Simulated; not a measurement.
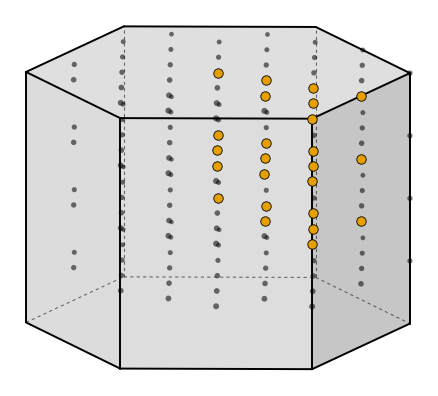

The Γ-centred 6×6×4 k-point mesh of a calculation on SiO2 (DFT, PBEsol, plane waves, PAW), folded into the first Brillouin zone of the 9-atom cell that was run; each point of the zone's surface is drawn once. One point of each star is marked in colour. Space group P3_121.

```
Si O
1.0
     4.91497    0.00000    0.00000
    -2.45748    4.25649    0.00000
     0.00000    0.00000    5.43130
Si O
3 6
Direct
  0.53109 0.53109 0.00000
  0.00000 0.46891 0.66667
  0.46891 0.00000 0.33333
  0.26922 0.41339 0.78489
  0.58661 0.85583 0.11822
  0.14417 0.73078 0.45156
  0.41339 0.26922 0.21511
  0.73078 0.14417 0.54844
  0.85583 0.58661 0.88178
```

To how many irreducible points do the crystal's point group and time reversal reduce the mesh (magnetic order left aside)?

Answer. 24 of 144.

List one member of each star with its weight, in the reciprocal vectors of this cell.

Answer.
```
 k₁    k₂   k₃  weight
  0     0    0       1
1/6     0    0       6
  0     0  1/4       2
1/6  −1/6  1/4       6
1/6     0  1/4       6
1/3  −1/6    0       6
1/3     0    0       6
1/3  −1/6  1/4      12
1/3  −1/3  1/4       6
1/3     0  1/4       6
  0     0  1/2       1
1/6     0  1/2       6
1/2  −1/6    0      12
1/2  −1/3  1/4      12
1/2  −1/6  1/4      12
1/3  −1/6  1/2       6
1/2     0    0       3
1/3     0  1/2       6
1/2     0  1/4       6
2/3  −1/3    0       2
1/2  −1/6  1/2      12
2/3  −1/3  1/4       4
1/2     0  1/2       3
2/3  −1/3  1/2       2
```

How fine is the mesh?

Answer. Spacing |bᵢ|/nᵢ = 0.246, 0.246, 0.289 1/Å (2π included).

Timing: the PBEsol relaxation behind this (9 atoms in its input) took 15 s on 2 threads of AMD EPYC 7R13 (Zen 3), with a peak memory of 0.6 GiB. Command: `dft run input.yaml --threads 2 --pin off --max-ram 20275MiB --backend cpu --events-out ev --progress --plain --runs-dir out`. The host was shared, and the program was a development build.
